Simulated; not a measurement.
# Run report: W2N3, geometry relaxation (part 1 of 2)

W2N3 (Cm, 10 atoms in the cell), computed with DFT r2SCAN, scalar-relativistic, plane waves, PAW.

The structure derives from a Materials Project entry. The run did not end well. It belongs to a series of runs on one base structure; here: relaxed functional: r2SCAN. Figures and captions count atoms from 1; the log counts them from 0 in places.

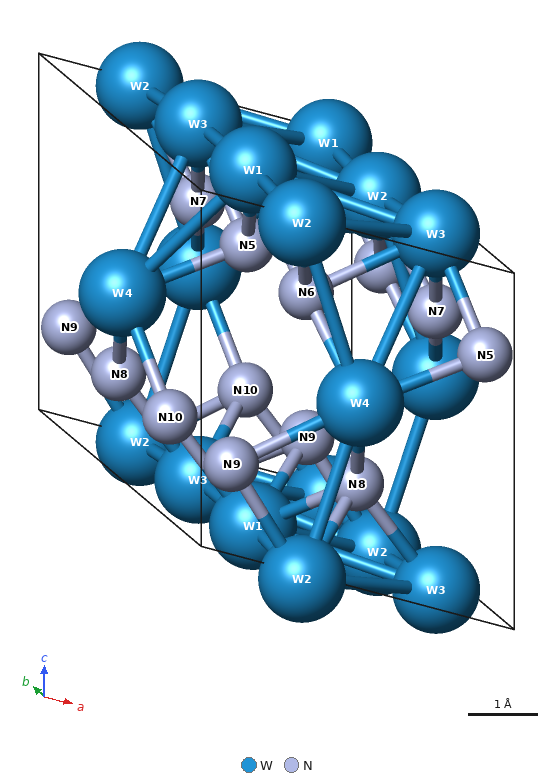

Figure 1. The structure as given in the input (ball-and-stick view of the cell 2 times as large as that of the calculation, set on its symmetry axes, seen slightly off an axis; atoms are numbered from 1 in the order of the input). An atom can appear more than once, as a periodic image. Near neighbours in the periodic cell (some may lie outside the picture): W has 6 N at 2.09 to 2.13 Å and 7 W at 2.86 to 2.99 Å; W has 6 N at 2.07 to 2.09 Å and 8 W at 2.73 to 2.93 Å; W has 6 N at 1.98 to 2.11 Å and 4 W at 2.73 to 2.99 Å; N has 4 W at 1.98 to 2.13 Å.

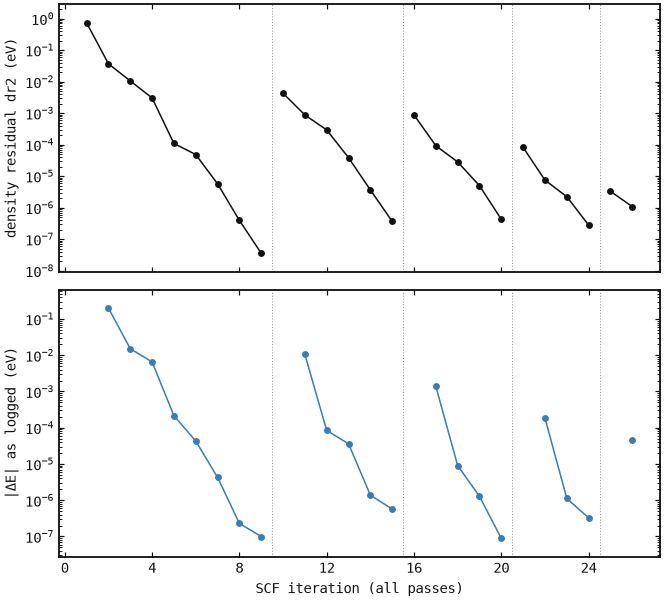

Figure 2. Convergence of the self-consistent field: density residual dr2 and size of the energy change against the SCF iteration. Dotted lines part the SCF passes that the log prints in full.

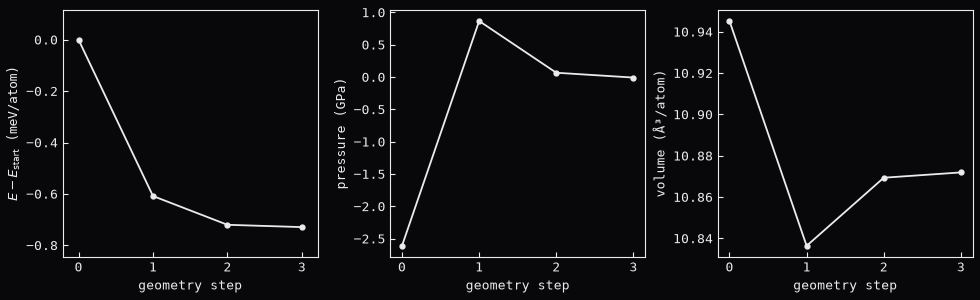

Figure 3. Progress of the relaxation, step by step (the first geometry is step 0 here and step 1 in the log). The run was cut off at its time limit before it had confirmed the relaxation, so the last structure need not be the relaxed one. No atom moves by more than 0.005 Å relative to the cell. After 3 geometry steps the energy has fallen by 0.7 meV per atom. The largest force component goes from 0.13 to 0.018 eV/Å. The pressure goes from −2.61 to −0.01 GPa.

The input and output of the run follow.

Input file
```yaml
crystal:
  lattice:
    - [2.5016804927, -4.3058397411, 0.0]
    - [2.5016804927, 4.3058397411, 0.0]
    - [-1.6846897359, 0.0, 5.0804825965]
  atoms:
    - { symbol: W, position: [0.00637629, 0.6693099, 0.0090724] }
    - { symbol: W, position: [0.3225142, 0.3225142, 0.98428515] }
    - { symbol: W, position: [0.6693099, 0.00637629, 0.0090724] }
    - { symbol: W, position: [0.508161, 0.508161, 0.52139123] }
    - { symbol: "N", position: [0.90618621, 0.90618621, 0.74986495] }
    - { symbol: "N", position: [0.25501403, 0.58801598, 0.74713123] }
    - { symbol: "N", position: [0.58801598, 0.25501403, 0.74713123] }
    - { symbol: "N", position: [0.41956254, 0.73587042, 0.25056135] }
    - { symbol: "N", position: [0.09632643, 0.09632643, 0.25292869] }
    - { symbol: "N", position: [0.73587042, 0.41956254, 0.25056135] }
basis:
  ecutwfc: 500
kpoints:
  mp_grid: { grid: [8, 8, 8] }
hamiltonian:
  xc: r2scan
scf:
  occupations: { method: gaussian, width: 0.1 }
output:
  forces: true
  stress: true
  eigenvalues: true
relax:
  adjacent_minimum: "off"
  f_tol: 0.01
  max_steps: 60
  cell: { stress_tol: 0.05 }
```

Command:
```bash
dft run input.yaml --threads 2 --pin off --max-ram 5120MiB --backend cpu --events-out ev --progress --plain --runs-dir out
```

Output
```
Engine: dft, x86_64-unknown-linux-gnu
Pseudopotentials: kind: paw
Pseudopotential: W, paw, valence charge 14, recommended cutoff 500 eV (meta_gga), W.paw
Pseudopotential: N, paw, valence charge 5, recommended cutoff 500 eV (meta_gga), N.paw
Functional definition: r2SCAN
  parameter k0 = 0.174
  parameter k1 = 0.065
  parameter a1 = 4.9479
  exchange = r2scan_x(k0 = k0, k1 = k1, a1 = a1)
  correlation = r2scan_c
Crystal: 10 atoms, lattice volume = 109.452 Å³
Basis set: ecut = 500 eV, 2753 PW (Γ), exchange–correlation on 160×160×160 points (64 copies of the dense FFT grid, shifted against one another)
Bands: 53, of which v1, the nominal top of the filled ones, is band 43 counted from 1 (42 counted from 0)
Symmetry: 2 space group operations
Space group: Cm (ITA 8), of the structure as read, at distance tolerance 4.8e-5 Å
k-points: 150 of 512 (time reversal used)
Non-local potential: W, projectors of the file, l = 0: 3, l = 1: 2, l = 2: 2, l = 3: 1
Non-local potential: N, projectors of the file, l = 0: 2, l = 1: 2, l = 2: 1
PAW form: soft (Blöchl's): semilocal exchange-correlation on the pseudo side does not see the compensation charge
PAW frozen core: W, regenerated for the run's functional (the file was generated under x = pbe(κ = 0.804, μ = 0.2195149727645171), c = pbe(β = 0.06672455060314922))
PAW frozen core: N, regenerated for the run's functional (the file was generated under x = pbe(κ = 0.804, μ = 0.2195149727645171), c = pbe(β = 0.06672455060314922))
PAW one-centre angular grid: W, 590 points (default); XC on 160 Gauss nodes
PAW one-centre angular grid: N, 302 points (default); XC on 160 Gauss nodes
Initial density: superposition of atomic densities (neutral atoms: chi_scale 0, normalization atom), corrected by the library's trained network
Initial wavefunctions: pseudopotential atomic-orbital guess
Functional: x = r2scan, c = r2scan; τ floored in thin density (d = 2e-4 eV/Å³)
SCF iter   1: F=—  HF=-43903.461087 eV  |F-HF|=—  |Δ(HF+E_count)|=         —  Δρ=1.91e-2  dr2=7.32e-1  dr2_τ=8.44e-1  ethr=1.77e-3  ⟨swp⟩=7.0  Hψ=33207  notcnv=0  defer=1
preconditioner: auto → Resta (q_TF=auto, 2.621 Å⁻¹)  ε∞=7.5  [insulator: Δε(μ)=0.152 eV  Ē_g=10.223 eV  σ=0.100 eV  W_gap=0.65  n_scr=32 (ndim 8)  ℏωp=26.1 eV  f_vac=0.026  D(μ)=0.17/eV (n_scr^D=0)  ε∞_Penn≈7.5]
SCF iter   2: F=—  HF=-43903.660605 eV  |F-HF|=—  |Δ(HF+E_count)|=   2.00e-1  Δρ=8.22e-3  dr2=3.68e-2  dr2_τ=2.98e-2  ethr=8.52e-4  ⟨swp⟩=2.9  Hψ=15662  notcnv=0  defer=504
SCF iter   3: F=—  HF=-43903.675661 eV  |F-HF|=—  |Δ(HF+E_count)|=   1.51e-2  Δρ=4.79e-3  dr2=1.05e-2  dr2_τ=1.49e-3  ethr=4.28e-5  ⟨swp⟩=2.5  Hψ=11299  notcnv=0  defer=504
SCF iter   4: F=—  HF=-43903.682205 eV  |F-HF|=—  |Δ(HF+E_count)|=   6.54e-3  Δρ=1.54e-3  dr2=3.03e-3  dr2_τ=7.04e-4  ethr=1.23e-5  ⟨swp⟩=2.0  Hψ=11455  notcnv=0  defer=504
SCF iter   5: F=—  HF=-43903.681991 eV  |F-HF|=—  |Δ(HF+E_count)|=   2.14e-4  Δρ=3.25e-4  dr2=1.09e-4  dr2_τ=7.49e-6  ethr=3.53e-6  ⟨swp⟩=2.0  Hψ=11474  notcnv=0  defer=504
SCF iter   6: F=—  HF=-43903.682034 eV  |F-HF|=—  |Δ(HF+E_count)|=   4.29e-5  Δρ=1.57e-4  dr2=4.84e-5  dr2_τ=3.50e-6  ethr=1.27e-7  ⟨swp⟩=2.0  Hψ=11656  notcnv=0  defer=504
SCF iter   7: F=—  HF=-43903.682038 eV  |F-HF|=—  |Δ(HF+E_count)|=   4.27e-6  Δρ=5.34e-5  dr2=5.70e-6  dr2_τ=3.65e-7  ethr=5.63e-8  ⟨swp⟩=2.4  Hψ=11049  notcnv=0  defer=504
SCF iter   8: F=—  HF=-43903.682038 eV  |F-HF|=—  |Δ(HF+E_count)|=   2.29e-7  Δρ=1.77e-5  dr2=3.93e-7  dr2_τ=2.92e-8  ethr=6.62e-9  ⟨swp⟩=2.0  Hψ=10621  notcnv=0  defer=504
SCF iter   9: F=-43903.682038 eV  HF=-43903.682038 eV  |F-HF|=1.88e-8  |Δ(HF+E_count)|=   9.97e-8  Δρ=4.10e-6  dr2=3.57e-8  dr2_τ=3.80e-9  ethr=1.16e-10  ⟨swp⟩=12.1  Hψ=39053  notcnv=0
SCF 1 converged in 9 iterations: F = -43903.682038 eV  dr2 = 3.57e-8
  greatest PAW one-centre occupation: 0.999 electrons in one spin orbital (limit 2), on the W atom at site 3 (counted from 0), in its partial waves of l = 0
relax step   1: F+E_penalty+E_count = -43903.68203818 eV  Δ(F+E_penalty+E_count) = +0.000e0 eV  max|allowed force component| = 1.263e-1 eV/Å  Δτ_max = 0.0000 Å  P = -2.610 GPa  Ω = 109.452 Å³  (9 SCF iters, dr2 threshold 1.00e-7 eV, accepted)
Crystal: 10 atoms, lattice volume = 108.364 Å³
Basis set: ecut = 500 eV, 2725 PW (Γ), exchange–correlation on 160×160×160 points (64 copies of the dense FFT grid, shifted against one another)
Initial density: handed on by an earlier stage of this run
Initial wavefunctions: those handed on with the density
iter 1 solved again at ethr=5.51e-6 eV; its pass at ethr=3.10e-3 eV (dr2=4.74e-3 eV) is discarded
SCF iter   1: F=—  HF=-43903.677775 eV  |F-HF|=—  |Δ(HF+E_count)|=         —  Δρ=1.60e-3  dr2=4.28e-3  dr2_τ=1.38e-2  ethr=5.51e-6  ⟨swp⟩=2.0  Hψ=39328  notcnv=0
preconditioner: auto → Resta (q_TF=auto, 2.625 Å⁻¹)  ε∞=7.5  [insulator: Δε(μ)=0.160 eV  Ē_g=10.277 eV  σ=0.100 eV  W_gap=0.67  n_scr=32 (ndim 8)  ℏωp=26.2 eV  f_vac=0.025  D(μ)=0.17/eV (n_scr^D=0)  ε∞_Penn≈7.5]
SCF iter   2: F=—  HF=-43903.688242 eV  |F-HF|=—  |Δ(HF+E_count)|=   1.05e-2  Δρ=8.38e-4  dr2=8.72e-4  dr2_τ=8.57e-5  ethr=4.98e-6  ⟨swp⟩=2.0  Hψ=13652  notcnv=0
SCF iter   3: F=—  HF=-43903.688158 eV  |F-HF|=—  |Δ(HF+E_count)|=   8.40e-5  Δρ=3.68e-4  dr2=2.93e-4  dr2_τ=4.47e-5  ethr=1.01e-6  ⟨swp⟩=2.0  Hψ=11997  notcnv=0
SCF iter   4: F=—  HF=-43903.688122 eV  |F-HF|=—  |Δ(HF+E_count)|=   3.61e-5  Δρ=1.37e-4  dr2=3.85e-5  dr2_τ=5.34e-6  ethr=3.41e-7  ⟨swp⟩=2.0  Hψ=10703  notcnv=0
SCF iter   5: F=—  HF=-43903.688120 eV  |F-HF|=—  |Δ(HF+E_count)|=   1.38e-6  Δρ=4.99e-5  dr2=3.65e-6  dr2_τ=1.71e-7  ethr=4.48e-8  ⟨swp⟩=2.0  Hψ=11283  notcnv=0
SCF iter   6: F=-43903.688121 eV  HF=-43903.688121 eV  |F-HF|=1.76e-7  |Δ(HF+E_count)|=   5.71e-7  Δρ=1.59e-5  dr2=3.67e-7  dr2_τ=6.11e-8  ethr=1.16e-9  ⟨swp⟩=7.7  Hψ=36391  notcnv=0
SCF 2 converged in 6 iterations: F = -43903.688121 eV  dr2 = 3.67e-7
relax step   2: F+E_penalty+E_count = -43903.68812085 eV  Δ(F+E_penalty+E_count) = -6.083e-3 eV  max|allowed force component| = 3.065e-2 eV/Å  Δτ_max = 0.0025 Å  P = +0.867 GPa  Ω = 108.364 Å³  energy of the carried Pulay correction = +6.492e-4 eV  (6 SCF iters, dr2 threshold 1.00e-6 eV, accepted)
Crystal: 10 atoms, lattice volume = 108.694 Å³
Basis set: ecut = 500 eV, 2733 PW (Γ), exchange–correlation on 160×160×160 points (64 copies of the dense FFT grid, shifted against one another)
iter 1 solved again at ethr=1.33e-6 eV; its pass at ethr=3.10e-3 eV (dr2=1.15e-3 eV) is discarded
SCF iter   1: F=—  HF=-43903.687849 eV  |F-HF|=—  |Δ(HF+E_count)|=         —  Δρ=6.00e-4  dr2=8.72e-4  dr2_τ=3.15e-3  ethr=1.33e-6  ⟨swp⟩=2.9  Hψ=38852  notcnv=0
preconditioner: auto → Resta (q_TF=auto, 2.624 Å⁻¹)  ε∞=7.5  [insulator: Δε(μ)=0.159 eV  Ē_g=10.250 eV  σ=0.100 eV  W_gap=0.67  n_scr=32 (ndim 8)  ℏωp=26.2 eV  f_vac=0.026  D(μ)=0.17/eV (n_scr^D=0)  ε∞_Penn≈7.5]
SCF iter   2: F=—  HF=-43903.689230 eV  |F-HF|=—  |Δ(HF+E_count)|=   1.38e-3  Δρ=3.35e-4  dr2=9.22e-5  dr2_τ=2.68e-5  ethr=1.01e-6  ⟨swp⟩=2.0  Hψ=13652  notcnv=0
SCF iter   3: F=—  HF=-43903.689239 eV  |F-HF|=—  |Δ(HF+E_count)|=   9.03e-6  Δρ=1.60e-4  dr2=2.82e-5  dr2_τ=4.12e-6  ethr=1.07e-7  ⟨swp⟩=2.0  Hψ=10914  notcnv=0
SCF iter   4: F=—  HF=-43903.689240 eV  |F-HF|=—  |Δ(HF+E_count)|=   1.28e-6  Δρ=6.32e-5  dr2=4.99e-6  dr2_τ=1.16e-6  ethr=3.28e-8  ⟨swp⟩=2.3  Hψ=12701  notcnv=0
SCF iter   5: F=-43903.689240 eV  HF=-43903.689240 eV  |F-HF|=9.87e-8  |Δ(HF+E_count)|=   8.81e-8  Δρ=1.85e-5  dr2=4.24e-7  dr2_τ=2.43e-8  ethr=1.16e-9  ⟨swp⟩=8.1  Hψ=37270  notcnv=0
SCF 3 converged in 5 iterations: F = -43903.689240 eV  dr2 = 4.24e-7
relax step   3: F+E_penalty+E_count = -43903.68923992 eV  Δ(F+E_penalty+E_count) = -1.119e-3 eV  max|allowed force component| = 1.786e-2 eV/Å  Δτ_max = 0.0028 Å  P = +0.067 GPa  Ω = 108.694 Å³  energy of the carried Pulay correction = +4.519e-4 eV  (5 SCF iters, dr2 threshold 1.00e-6 eV, accepted)
Crystal: 10 atoms, lattice volume = 108.719 Å³
Basis set: ecut = 500 eV, 2737 PW (Γ), exchange–correlation on 160×160×160 points (64 copies of the dense FFT grid, shifted against one another)
iter 1 solved again at ethr=1.22e-7 eV; its pass at ethr=3.10e-3 eV (dr2=1.05e-4 eV) is discarded
```

Time and hardware: the r2SCAN cell relaxation behind this (10 atoms in its input) was stopped at its time limit after 11 min of wall time on 2 threads of Intel Xeon at 2.5 GHz (Skylake/Cascade Lake), with a peak memory of 1.2 GiB. The host was shared, so the time is rough. The program was a development build.
